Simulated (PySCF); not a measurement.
# Energy of W along an even scaling of the cell

System: W (Im-3m, 1 atom in the cell).
Method: Kohn-Sham DFT of a periodic cell in Gaussian orbitals, PBEsol, DZVP-MOLOPT-SR/GTH-PBE, no spin polarisation (PySCF 2.14.0).

The 7 runs differ only in the geometry, by an even scaling of the cell at fixed fractional positions. The structure derives from an entry of the Crystallography Open Database.

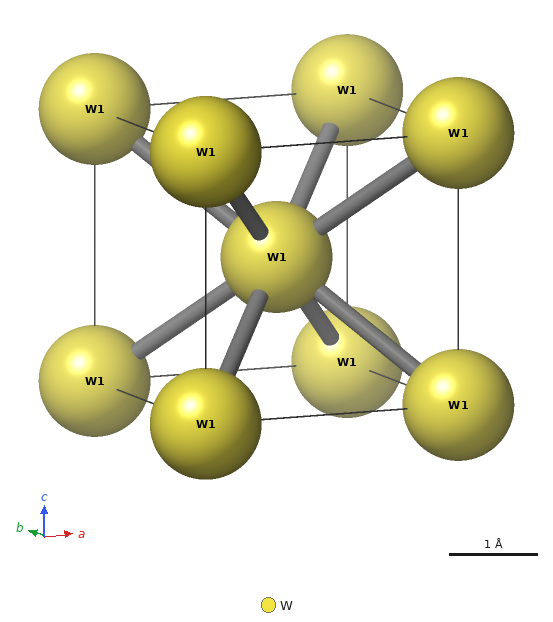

Figure 1. The structure of run 4 (ball-and-stick view of the cell 2 times as large as that of the calculation, set on its symmetry axes, seen slightly off an axis; atoms are numbered from 1 in the order of the input). An atom can appear more than once, as a periodic image.

### The input of run 4
```python
import json
import numpy as np
from pyscf.pbc import gto, scf, dft, df
from pyscf.pbc.tools import pyscf_ase
from ase.io import read

atoms = read('POSCAR')
cell = pyscf_ase.cell_from_ase(atoms)
cell.basis = 'DZVP-MOLOPT-SR-GTH-q14'
cell.pseudo = 'GTH-PBE-q14'
cell.ke_cutoff = 93  # hartree
cell.exp_to_discard = 0.02
cell.precision = 1e-08
cell.max_memory = 5880  # MB
cell.verbose = 4
cell.build()

res = {}
kpts = cell.make_kpts([4, 4, 4])
mf = dft.KRKS(cell, kpts, xc='pbesol')
mf = mf.multigrid_numint()
mf = mf.smearing(sigma=0.00183747, method='fermi')  # hartree
mf.conv_tol = 1e-07
mf.max_cycle = 60

atoms.calc = pyscf_ase.PySCF(method=mf)
print('ASE energy = %.8f eV' % atoms.get_potential_energy())
mf = atoms.calc.method_scan
res.update(converged=bool(mf.converged), e_tot=mf.e_tot, nelec=cell.nelectron, nao=cell.nao, mesh=list(map(int, cell.mesh)), a=cell.lattice_vectors().tolist(), coords=cell.atom_coords().tolist(),
           mo_energy=[np.real(x).tolist() for x in mf.mo_energy], mo_occ=[np.real(x).tolist() for x in mf.mo_occ])
res.update(e_free=mf.e_free, e_zero=mf.e_zero)
res.update(kpts=cell.get_scaled_kpts(kpts).tolist())
res['parts'] = {k: float(np.real(v)) for k, v in mf.scf_summary.items() if np.isscalar(v)}
json.dump(res, open('results.json', 'w'))
if not mf.converged:
    raise SystemExit('SCF not converged')

print('levels (eV)')
for i, kp in enumerate(res['kpts'][:40]):
    print('k %7.4f %7.4f %7.4f  ' % tuple(kp), ' '.join('%.3f' % (x * 27.211386) for x in res['mo_energy'][i][:12]))

# Mulliken populations
dm, s = np.asarray(mf.make_rdm1()), np.asarray(mf.get_ovlp())
sites = cell.aoslice_by_atom()[:, 2:]
tot = np.einsum('kij,kji->i', dm, s).real / len(kpts)
res['mulliken'] = [cell.atom_charge(i) - tot[a0:a1].sum() for i, (a0, a1) in enumerate(sites)]
print('Mulliken charges', np.round(res['mulliken'], 5))
res['done'] = True
json.dump(res, open('results.json', 'w'))
```

### File POSCAR of run 4
```
W
1.0
   -1.5823450000      1.5823450000      1.5823450000
    1.5823450000     -1.5823450000      1.5823450000
    1.5823450000      1.5823450000     -1.5823450000
W
1
Direct
    0.0000000000      0.0000000000      0.0000000000
```

Command:
```bash
OMP_NUM_THREADS=4 python -u run.py > log
```

Run 6 differs from it as follows:
```diff
-   -1.5823450000      1.5823450000      1.5823450000
-    1.5823450000     -1.5823450000      1.5823450000
-    1.5823450000      1.5823450000     -1.5823450000
+   -1.6031677168      1.6031677168      1.6031677168
+    1.6031677168     -1.6031677168      1.6031677168
+    1.6031677168      1.6031677168     -1.6031677168
```

### Results, with one run withheld

```csv
run,volume per atom (Å³),"free energy per atom, from the lowest run given (meV)"
1,14.897,35.85
2,15.214,10.42
3,15.531,0.00
4,15.848,3.05
5,16.165,18.19
6,16.482,?
7,16.798,79.86
```

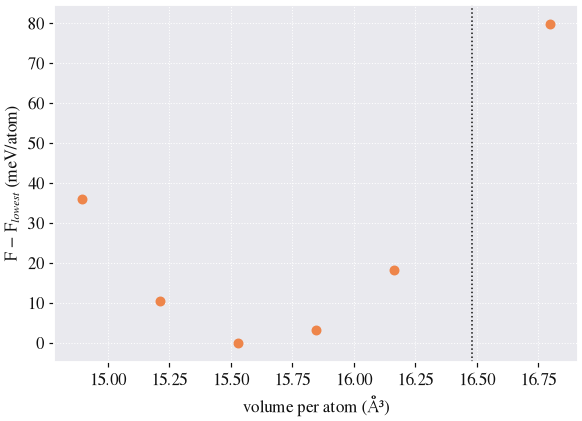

Figure 2. Free energy per atom of the runs given; the dotted line marks run 6.

Fit the runs given and predict run 6.

A cubic polynomial in V^(−2/3) (the Birch–Murnaghan form), fitted to the 6 runs given, misses them by under 0.01 meV per atom. With x = V^(−2/3) − 0.15934 Å⁻², it reads F = 0.31653 − 2060 x + 1.3908e+06 x² + 1.2877e+06 x³ (meV per atom). At run 6 it gives 44.21 meV per atom, and the run itself gives 44.17. The fit has its minimum at 15.613 Å³ per atom, where V d²F/dV² gives 326 GPa: the bulk modulus at this level, since symmetry fixes the shape and the positions.

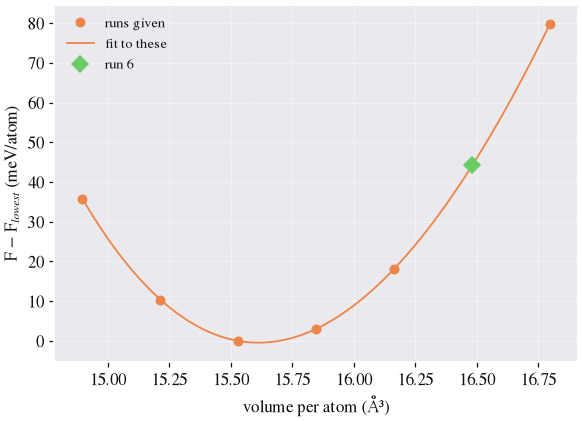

Figure 3. The fit and the withheld run.

### Output, shortened to warnings, some set-up lines, iterations and results (run 6)
```
[...]
cycle= 1 E= -68.0928918417787  delta_E= -0.358  |g|= 3.15  |ddm|= 32.4
cycle= 2 E= -68.134631556081  delta_E= -0.0417  |g|= 2.07  |ddm|= 26.1
cycle= 3 E= -68.1667814574716  delta_E= -0.0321  |g|= 0.0432  |ddm|= 9.58
cycle= 4 E= -68.1667979838655  delta_E= -1.65e-05  |g|= 0.00353  |ddm|= 0.33
cycle= 5 E= -68.166798226432  delta_E= -2.43e-07  |g|= 1.45e-05  |ddm|= 0.0212
cycle= 6 E= -68.1667982269294  delta_E= -4.97e-10  |g|= 1.55e-07  |ddm|= 7.3e-05
    sigma = 0.00183747  Optimized mu = 0.788180098983  entropy = 0.0161271693319
nelec by numeric integration = 13.999999999999998
    Total E(T) = -68.1667982269302  Free energy = -68.1668278601201  E0 = -68.1668130435252
Extra cycle  E= -68.1667982269302  delta_E= -8.81e-13  |g|= 9.12e-08  |ddm|= 1.69e-06
converged SCF energy = -68.1667982269302
ASE energy = -1854.91306030 eV
levels (eV)
k  0.0000  0.0000  0.0000   -52.147 -16.286 -16.286 -16.286 12.118 20.537 20.537 20.537 23.916 23.916 37.550 37.550
k -0.0000  0.0000  0.2500   -52.089 -16.885 -16.478 -16.289 14.488 19.259 19.850 23.161 23.287 24.065 37.802 38.150
k -0.0000  0.0000  0.5000   -52.030 -17.442 -16.665 -16.291 15.549 18.274 22.119 23.760 24.711 27.616 32.164 34.453
k  0.0000 -0.0000  0.7500   -52.089 -16.885 -16.478 -16.289 14.488 19.259 19.850 23.161 23.287 24.065 37.802 38.150
k -0.0000  0.2500  0.0000   -52.089 -16.885 -16.478 -16.289 14.488 19.259 19.850 23.161 23.287 24.065 37.802 38.150
k -0.0000  0.2500  0.2500   -52.030 -17.235 -16.777 -16.409 16.899 18.501 19.453 23.459 24.666 28.384 32.250 36.010
k -0.0000  0.2500  0.5000   -52.030 -17.235 -16.777 -16.409 16.899 18.501 19.453 23.459 24.666 28.384 32.250 36.010
k  0.0000  0.2500  0.7500   -52.089 -16.885 -16.478 -16.289 14.488 19.259 19.850 23.161 23.287 24.065 37.802 38.150
k -0.0000  0.5000  0.0000   -52.030 -17.442 -16.665 -16.291 15.549 18.274 22.119 23.760 24.711 27.616 32.164 34.453
k -0.0000  0.5000  0.2500   -52.030 -17.235 -16.777 -16.409 16.899 18.501 19.453 23.459 24.666 28.384 32.250 36.010
k -0.0000  0.5000  0.5000   -52.030 -17.442 -16.665 -16.291 15.549 18.274 22.119 23.760 24.711 27.616 32.164 34.453
k  0.0000  0.5000  0.7500   -52.030 -17.235 -16.777 -16.409 16.899 18.501 19.453 23.459 24.666 28.384 32.250 36.010
k  0.0000  0.7500 -0.0000   -52.089 -16.885 -16.478 -16.289 14.488 19.259 19.850 23.161 23.287 24.065 37.802 38.150
k  0.0000  0.7500  0.2500   -52.089 -16.885 -16.478 -16.289 14.488 19.259 19.850 23.161 23.287 24.065 37.802 38.150
k -0.0000  0.7500  0.5000   -52.030 -17.235 -16.777 -16.409 16.899 18.501 19.453 23.459 24.666 28.384 32.250 36.010
k  0.0000  0.7500  0.7500   -52.030 -17.235 -16.777 -16.409 16.899 18.501 19.453 23.459 24.666 28.384 32.250 36.010
k  0.2500 -0.0000  0.0000   -52.089 -16.885 -16.478 -16.289 14.488 19.259 19.850 23.161 23.287 24.065 37.802 38.150
k  0.2500  0.0000  0.2500   -52.030 -17.235 -16.777 -16.409 16.899 18.501 19.453 23.459 24.666 28.384 32.250 36.010
k  0.2500 -0.0000  0.5000   -52.030 -17.235 -16.777 -16.409 16.899 18.501 19.453 23.459 24.666 28.384 32.250 36.010
k  0.2500  0.0000  0.7500   -52.089 -16.885 -16.478 -16.289 14.488 19.259 19.850 23.161 23.287 24.065 37.802 38.150
[...]
```

Notes: Points of doubt noted for this run: coarse mesh. Spin–orbit coupling is left out, which matters for W. The k-point mesh is coarse for a cell of this size, so the results may not be converged.

Cost: 7 timed runs behind this took 26 to 29 s of wall time each (median 28 s), on 4 threads of Arm Neoverse V2. The hosts were shared, so the times are rough.
